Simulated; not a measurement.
# EuCd: what the fields show

```
CELL_PARAMETERS angstrom
3.91685 0.00000 0.00000
0.00000 3.91685 0.00000
0.00000 0.00000 3.91685
ATOMIC_POSITIONS crystal
Eu 0.50000 0.50000 0.50000
Cd 0.00000 0.00000 0.00000
```

Space group Pm-3m; a structure from a database of computed crystals, not necessarily the ambient phase; no Hubbard U on the f states and no spin–orbit coupling; spin-polarised.

These are results of Kohn-Sham DFT of a periodic cell, PBE, built-in PAW, not measurements.

In a PAW calculation such maps are meaningful between the atoms, not at the nuclei.

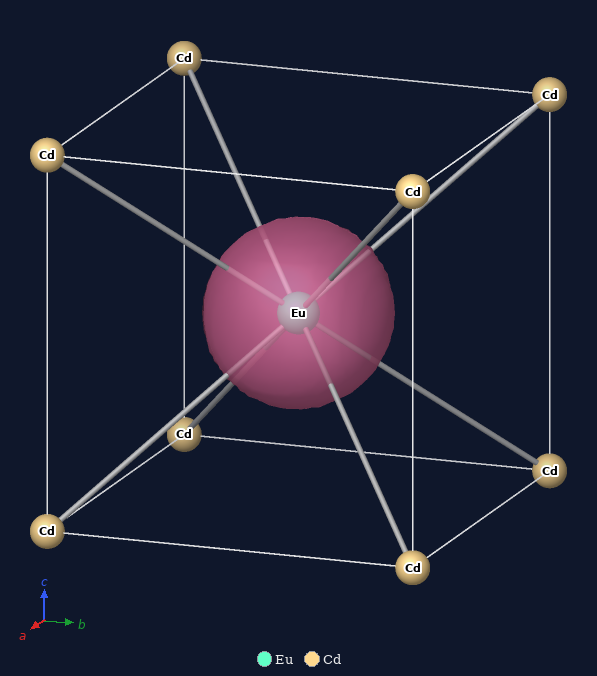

Figure 1. Isosurface of the spin density (up minus down) at −0.15 e/Å³ (pink), seen slightly off an axis. Sticks mark near contacts.

**Which atoms carry the moments, and with what signs?**

The spin density sits on Eu: −6.8 μB in one cell of 2 atoms: parallel moments, as they must be, since the calculation's own cell holds one magnetic site. The cell of the calculation (2 atoms) carries 7.1 μB of net spin moment.

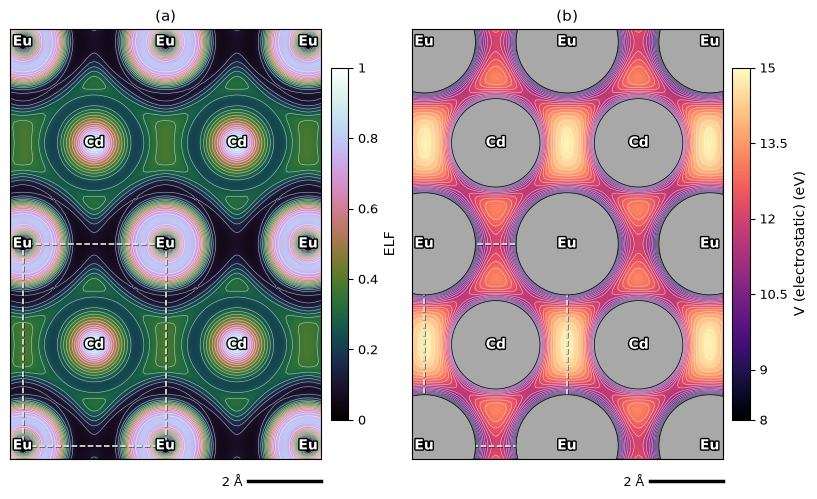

Figure 2. (a) electron localisation function; (b) electrostatic potential (local pseudopotential plus Hartree) felt by an electron on the (11̄0) plane of the conventional cell. Grey discs cover the atomic cores in the potential map.

**Read the bonding off the picture.**

- The plane passes through Eu and Cd nuclei.
- Eu–Cd (3.39 Å): the ELF is about 0.15 at the midpoint (no shared electron pair shows on this line).
- The features right at Eu and Cd lie inside the PAW spheres, where the map follows smoothed inner orbitals and isn't to be read closely.
- Outside the cores the potential energy rises away from the atoms and is highest about 2.0 Å from the nearest atoms; its zero is arbitrary.

**Does the calculation make it a metal, or give it a gap?**

It has no gap at the Fermi level in this calculation.

Cost: the PBE single point behind this (2 atoms in its input) took 1.9 s on 2 threads of Intel Xeon 6975P-C (Granite Rapids), with a peak memory of 0.42 GiB. Command: `dft run input.yaml --threads 2 --pin off --max-ram 5632MiB --backend cpu --events-out ev --progress --plain --runs-dir out`. The host was shared with other jobs. The program was a development build.
